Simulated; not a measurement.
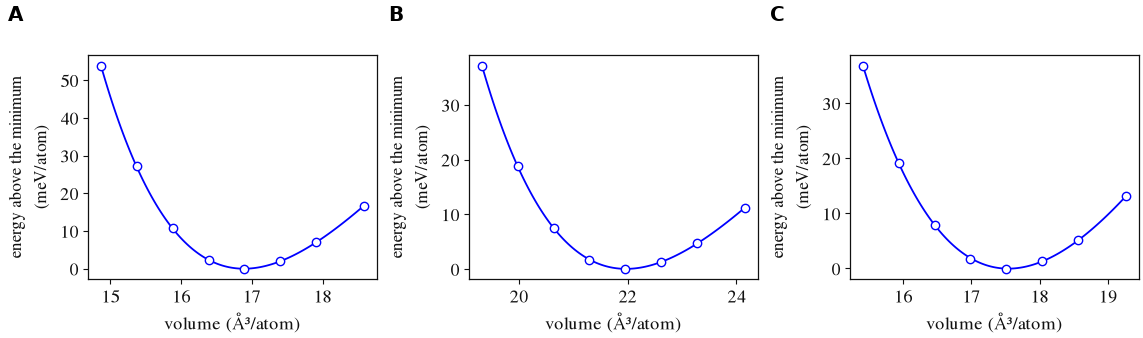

Each panel shows the energy above the minimum against volume for one of these solids: GeS₂, P4_2/nmc (No. 137); MoS₂, P-3m1 (No. 164); SnO, P4/nmm (No. 129).

How it was computed, with an electronic-structure code: third-order Birch-Murnaghan fit to density functional energies at scaled volumes of the given relaxed cell, shape and atoms relaxed at each volume (as far as symmetry leaves them free); energies count from the fitted minimum; plane waves with PAW datasets, Γ-centred k mesh. Level: PBE with D3(BJ), no spin polarisation.

### Match the panels to the solids.

A is MoS₂ (energy above the minimum from −0.1 meV/atom to 53.8 meV/atom, V0 16.89 Å³/atom, B0 45.4 GPa); B is GeS₂ (energy above the minimum from 0.0 meV/atom to 37.1 meV/atom, V0 21.97 Å³/atom, B0 23.7 GPa); C is SnO (energy above the minimum from −0.1 meV/atom to 36.8 meV/atom, V0 17.54 Å³/atom, B0 32.2 GPa).

For GeS₂, limits of the calculation: pressure derivative unusual.

For MoS₂, limits of the calculation: pressure derivative unusual.

For SnO, limits of the calculation: a crossing between the sampled k points may be missed; the gap is small or closes, and spin-orbit coupling could change it.

Wall times with 3 to 6 atoms in the input, where recorded: PBE+D3(BJ) cell relaxation (3 runs), 14 to 28 s each on 1 to 4 threads; PBE+D3(BJ) fixed-volume relaxation (21 runs), 28 to 87 s each on one thread. They ran on various Arm Neoverse and Intel Xeon processors. Each time covers all that its run computed. The hosts were shared, so the times are rough. The program was a development build.
